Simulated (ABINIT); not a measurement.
# Run report: ZrB, density-of-states run (part 2 of 2)

ZrB (2 atoms in the cell); Kohn-Sham DFT of a periodic cell, WC, DFT+U, JTH PAW PBE v2.0, no spin polarisation (ABINIT 10.8.3); cutoff 462.59 eV, 10×10×10 k-mesh, fermi-dirac of 0.02 eV. The structure derives from an entry of the Crystallography Open Database.

Geometry of the input (Å; fractional positions):
```
0.0000  2.3250  2.3250
2.3250  0.0000  2.3250
2.3250  2.3250  0.0000
Zr 0.0000  0.0000  0.0000
B  0.5000  0.5000  0.5000
```

**Log, continued**
```
 ---------- DFT+U DATA ---------------------------------------------------

 ====== For Atom     1, occupations for correlated orbitals. lpawu =   2

 == Occupation matrix for correlated orbitals:

 Up component only...
     0.09203    0.00000    0.00000    0.00000    0.00000
     0.00000    0.09203    0.00000    0.00000    0.00000
     0.00000    0.00000    0.16429    0.00000    0.00000
     0.00000    0.00000    0.00000    0.09203    0.00000
     0.00000    0.00000    0.00000    0.00000    0.16429

================================================================================

 ----iterations are completed or convergence reached----

 Mean square residual over all n,k,spin=   16.119E-08; max=  43.430E-06
 reduced coordinates (array xred) for    2 atoms
       0.000000000000      0.000000000000      0.000000000000
       0.500000000000      0.500000000000      0.500000000000
 rms dE/dt=  0.0000E+00; max dE/dt=  0.0000E+00; dE/dt below (all hartree)
    1       0.000000000000      0.000000000000      0.000000000000
    2       0.000000000000      0.000000000000      0.000000000000

 cartesian coordinates (angstrom) at end:
    1      0.00000000000000     0.00000000000000     0.00000000000000
    2      2.32500000000000     2.32500000000000     2.32500000000000

 cartesian forces (hartree/bohr) at end:
    1     -0.00000000000000    -0.00000000000000    -0.00000000000000
    2     -0.00000000000000    -0.00000000000000    -0.00000000000000
 frms,max,avg= 0.0000000E+00 0.0000000E+00   0.000E+00  0.000E+00  0.000E+00 h/b

 cartesian forces (eV/Angstrom) at end:
    1     -0.00000000000000    -0.00000000000000    -0.00000000000000
    2     -0.00000000000000    -0.00000000000000    -0.00000000000000
 frms,max,avg= 0.0000000E+00 0.0000000E+00   0.000E+00  0.000E+00  0.000E+00 e/A
 length scales=  1.889726125908  1.889726125908  1.889726125908 bohr
              =  1.000000000000  1.000000000000  1.000000000000 angstroms
 Fermi (or HOMO) energy (eV) =  11.42847   Average Vxc (eV)= -12.37945
 Eigenvalues (   eV  ) for nkpt=  47  k points:
 kpt#   1, nband= 12, wtk=  0.00100, kpt=  0.0000  0.0000  0.0000 (reduced coord)
 -35.92606  -13.64741  -13.64741  -13.64741    2.88022   13.55998   13.55998   13.55998
  15.12145   15.12145   15.12145   15.34277
 prteigrs : prtvol=0 or 1, do not print more k-points.

--- !EnergyTerms
iteration_state     : {dtset: 1, }
comment             : Components of total free energy in Hartree
kinetic             :  1.40673143783505E+01
hartree             :  6.84074525946790E+00
xc                  : -7.98851110365281E+00
Ewald energy        : -4.43794561536561E+01
psp_core            :  1.75041871537964E+00
local_psp           : -3.19737353731489E+01
PAW spherical_terms :  1.13283518909797E+01
internal            : -5.03548723862801E+01
'-kT*entropy'       : -9.28704403158572E-05
total_energy        : -5.03549652567204E+01
total_energy_eV     : -1.37022840900357E+03
...

--- !EnergyTermsDC
iteration_state     : {dtset: 1, }
comment             : '"Double-counting" decomposition of free energy'
band_energy         : -3.44958992257177E+00
Ewald energy        : -4.43794561536561E+01
psp_core            :  1.75041871537964E+00
xc_dc               : -5.59724392439624E+00
PAW spherical_terms :  1.32099880826964E+00
internal            : -5.03548724769748E+01
'-kT*entropy'       : -9.28704403158572E-05
total_energy_dc     : -5.03549653474151E+01
total_energy_dc_eV  : -1.37022841147150E+03
...

--- !EnergyTermsWithPAWCore
iteration_state     : {dtset: 1, }
comment             : 'Components of total free energy, including PAW core contributions'
Total energy        : -3.62296491692078E+03
Total energy DC     : -3.62296491701148E+03
Total energy (eV)   : -9.85858977099699E+04
Total energy DC (eV): -9.85858977124378E+04
...

 Cartesian components of stress tensor (hartree/bohr^3)
  sigma(1 1)= -1.22903895E-03  sigma(3 2)=  0.00000000E+00
  sigma(2 2)= -1.22903895E-03  sigma(3 1)=  0.00000000E+00
  sigma(3 3)= -1.22903895E-03  sigma(2 1)=  0.00000000E+00

-Cartesian components of stress tensor (GPa)         [Pressure=  3.6160E+01 GPa]
- sigma(1 1)= -3.61595744E+01  sigma(3 2)=  0.00000000E+00
- sigma(2 2)= -3.61595744E+01  sigma(3 1)=  0.00000000E+00
- sigma(3 3)= -3.61595744E+01  sigma(2 1)=  0.00000000E+00

================================================================================
== DATASET  2 ==================================================================

--- !DatasetInfo
iteration_state: {dtset: 2, }
dimensions: {natom: 2, nkpt: 104, mband: 14, nsppol: 1, nspinor: 1, nspden: 1, mpw: 579, }
cutoff_energies: {ecut:  17.0, pawecutdg:  34.0, }
electrons: {nelect:   1.50000000E+01, charge:   0.00000000E+00, occopt:   3.00000000E+00, tsmear:   7.34990000E-04, }
meta: {optdriver: 0, ionmov: 0, optcell: 0, iscf: -3, paral_kgb: 0, }
...

 mkfilename : getden/=0, take file _DEN from output of DATASET   1.

 Exchange-correlation functional for the present dataset will be:
  GGA: Wu Cohen functional - ixc=23
  Z. Wu and R. E. Cohen, PRB 73, 235116 (2006)

 Real(R)+Recip(G) space primitive vectors, cartesian coordinates (Bohr,Bohr^-1):
 R(1)=  0.0000000  4.3936132  4.3936132  G(1)= -0.1138016  0.1138016  0.1138016
 R(2)=  4.3936132  0.0000000  4.3936132  G(2)=  0.1138016 -0.1138016  0.1138016
 R(3)=  4.3936132  4.3936132  0.0000000  G(3)=  0.1138016  0.1138016 -0.1138016
 Unit cell volume ucvol=  1.6962719E+02 bohr^3
 Angles (23,13,12)=  6.00000000E+01  6.00000000E+01  6.00000000E+01 degrees

 Coarse grid specifications (used for wave-functions):

 getcut: wavevector=  0.0000  0.0000  0.0000  ngfft=  24  24  24
         ecut(hartree)=     17.000   => boxcut(ratio)=   2.08106

 Fine grid specifications (used for densities):

 getcut: wavevector=  0.0000  0.0000  0.0000  ngfft=  36  36  36
         ecut(hartree)=     34.000   => boxcut(ratio)=   2.20730

 getcut : COMMENT -
  Note that boxcut > 2.2 ; recall that boxcut=Gcut(box)/Gcut(sphere) = 2
  is sufficient for exact treatment of convolution.
  Such a large boxcut is a waste : you could raise ecut
  e.g. ecut=   41.413422 Hartrees makes boxcut=2

--------------------------------------------------------------------------------

 ******************************************
 DFT+U Method used: FLL with no spin polarization in the xc functional
 ******************************************

================================================================================

--- !BeginCycle
iteration_state: {dtset: 2, }
solver: {iscf: -3, nstep: 100, nline: 4, wfoptalg: 10, }
tolerances: {tolwfr: 1.00E-10, }
...

     iter   Etot(hartree)      deltaE(h)  residm     vres2
 Non-SCF case, kpt    1 (  0.00000  0.00000  0.00000), residuals and eigenvalues=
  3.00E-11  3.61E-11  8.06E-11  2.05E-11  5.80E-11  4.34E-11  6.00E-11  2.55E-11
  2.94E-11  8.99E-11  8.42E-11  5.87E-11  4.21E-11  2.34E-07
 -1.3203E+00 -5.0153E-01 -5.0153E-01 -5.0153E-01  1.0585E-01  4.9832E-01
  4.9832E-01  4.9832E-01  5.5570E-01  5.5570E-01  5.5570E-01  5.6384E-01
  5.6384E-01  8.1839E-01
 prteigrs : prtvol=0 or 1, do not print more k-points.

--- !ResultsGS
iteration_state: {dtset: 2, }
comment   : Summary of ground state results
lattice_vectors:
- [  0.0000000,   4.3936132,   4.3936132, ]
- [  4.3936132,   0.0000000,   4.3936132, ]
- [  4.3936132,   4.3936132,   0.0000000, ]
lattice_lengths: [   6.21351,    6.21351,    6.21351, ]
lattice_angles: [ 60.000,  60.000,  60.000, ] # degrees, (23, 13, 12)
lattice_volume:   1.6962719E+02
convergence: {deltae:  0.000E+00, res2:  0.000E+00, residm:  9.949E-11, diffor:  0.000E+00, }
etotal    :  -5.03549653E+01
entropy   :   0.00000000E+00
fermie    :   4.20332910E-01
cartesian_stress_tensor: null
pressure_GPa: null
xred      :
- [  0.0000E+00,   0.0000E+00,   0.0000E+00, Zr]
- [  5.0000E-01,   5.0000E-01,   5.0000E-01,  B]
cartesian_forces: null
force_length_stats: {min: null, max: null, mean: null, }
...

 Integrated electronic density in atomic spheres:
 ------------------------------------------------
 Atom  Sphere_radius  Integrated_density
    1        2.22030          9.13246520
    2        1.70617          1.83560774

 ---------- DFT+U DATA ---------------------------------------------------

 ====== For Atom     1, occupations for correlated orbitals. lpawu =   2

 == Occupation matrix for correlated orbitals:

 Up component only...
     0.09082    0.00000    0.00000    0.00000    0.00000
     0.00000    0.09082    0.00000    0.00000    0.00000
     0.00000    0.00000    0.16535    0.00000    0.00000
     0.00000    0.00000    0.00000    0.09082    0.00000
     0.00000    0.00000    0.00000    0.00000    0.16535

================================================================================

 ----iterations are completed or convergence reached----

 Mean square residual over all n,k,spin=   45.610E-12; max=  99.492E-12
 reduced coordinates (array xred) for    2 atoms
       0.000000000000      0.000000000000      0.000000000000
       0.500000000000      0.500000000000      0.500000000000

 cartesian coordinates (angstrom) at end:
    1      0.00000000000000     0.00000000000000     0.00000000000000
    2      2.32500000000000     2.32500000000000     2.32500000000000
 length scales=  1.889726125908  1.889726125908  1.889726125908 bohr
              =  1.000000000000  1.000000000000  1.000000000000 angstroms
 Eigenvalues (   eV  ) for nkpt= 104  k points:
 kpt#   1, nband= 14, wtk=  0.00036, kpt=  0.0000  0.0000  0.0000 (reduced coord)
 -35.92606  -13.64741  -13.64741  -13.64741    2.88022   13.55998   13.55998   13.55998
  15.12145   15.12145   15.12145   15.34277   15.34277   22.26958
 prteigrs : prtvol=0 or 1, do not print more k-points.

--- !EnergyTerms
iteration_state     : {dtset: 2, }
comment             : Components of total free energy in Hartree
kinetic             :  1.40702383209453E+01
hartree             :  6.84074541274042E+00
xc                  : -7.98851115302108E+00
Ewald energy        : -4.43794561536561E+01
psp_core            :  1.75041871537964E+00
local_psp           : -3.19737357194699E+01
PAW spherical_terms :  1.13283520427011E+01
internal            : -5.03519485343806E+01
'-kT*entropy'       : -5.88602012242571E-05
total_energy        : -5.03520073945818E+01
total_energy_eV     : -1.37014792147446E+03
...

--- !EnergyTermsDC
iteration_state     : {dtset: 2, }
comment             : '"Double-counting" decomposition of free energy'
band_energy         : -3.44971596694502E+00
Ewald energy        : -4.43794561536561E+01
psp_core            :  1.75041871537964E+00
xc_dc               : -5.59724406758299E+00
PAW spherical_terms :  1.32099884692809E+00
internal            : -5.03549986258764E+01
'-kT*entropy'       : -5.88602012242571E-05
total_energy_dc     : -5.03550574860776E+01
total_energy_dc_eV  : -1.37023091869223E+03
...

--- !EnergyTermsWithPAWCore
iteration_state     : {dtset: 2, }
comment             : 'Components of total free energy, including PAW core contributions'
Total energy        : -3.62296195905865E+03
Total energy DC     : -3.62296500915014E+03
Total energy (eV)   : -9.85858172224408E+04
Total energy DC (eV): -9.85859002196586E+04
...

== END DATASET(S) ==============================================================
================================================================================

 -outvars: echo values of variables after computation  --------
            acell      1.8897261259E+00  1.8897261259E+00  1.8897261259E+00 Bohr
           etotal1    -5.0354965347E+01
           etotal2    -5.0354965347E+01
            fcart1    -0.0000000000E+00 -0.0000000000E+00 -0.0000000000E+00
                      -0.0000000000E+00 -0.0000000000E+00 -0.0000000000E+00
            rprim      0.0000000000E+00  2.3250000000E+00  2.3250000000E+00
                       2.3250000000E+00  0.0000000000E+00  2.3250000000E+00
                       2.3250000000E+00  2.3250000000E+00  0.0000000000E+00
           strten1    -1.2290389530E-03 -1.2290389530E-03 -1.2290389530E-03
                       0.0000000000E+00  0.0000000000E+00  0.0000000000E+00
           xangst      0.0000000000E+00  0.0000000000E+00  0.0000000000E+00
                       2.3250000000E+00  2.3250000000E+00  2.3250000000E+00
             xred      0.0000000000E+00  0.0000000000E+00  0.0000000000E+00
                       5.0000000000E-01  5.0000000000E-01  5.0000000000E-01
 Calculation completed.
```

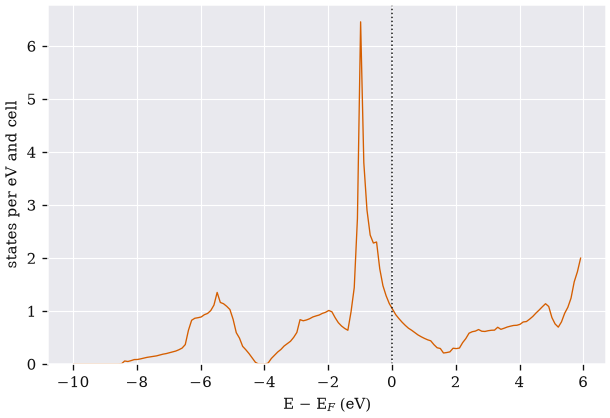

Fig. 1: Density of states from the levels on the mesh of the run, whose fine structure reflects that mesh, with energies from the Fermi level of the run. At the top of the window the curve may fall because the computed bands end.

**Key numbers**

```json
{"quantity": "outcome", "value": "converged"}
{"quantity": "space group (tolerance 0.01 Å)", "value": "Fm-3m (225)"}
{"quantity": "electrons treated", "value": "15"}
{"quantity": "free energy", "value": "−1370.2284 eV"}
{"quantity": "Fermi energy", "value": "11.428 eV"}
{"quantity": "gap on the k-point mesh", "value": "none (metallic)"}
{"quantity": "pressure", "value": "36.16 GPa"}
{"quantity": "largest force (length of the vector)", "value": "under 0.001 eV/Å"}
{"quantity": "hardware", "value": "1 thread of Intel Xeon (Granite Rapids), 64 GiB of memory available, shared host"}
```

**Notes**

Settings noted for this run: tolvrs set to 1e-12. The cell is under a pressure of 36 GPa at this level, so it is not at its volume of zero pressure.
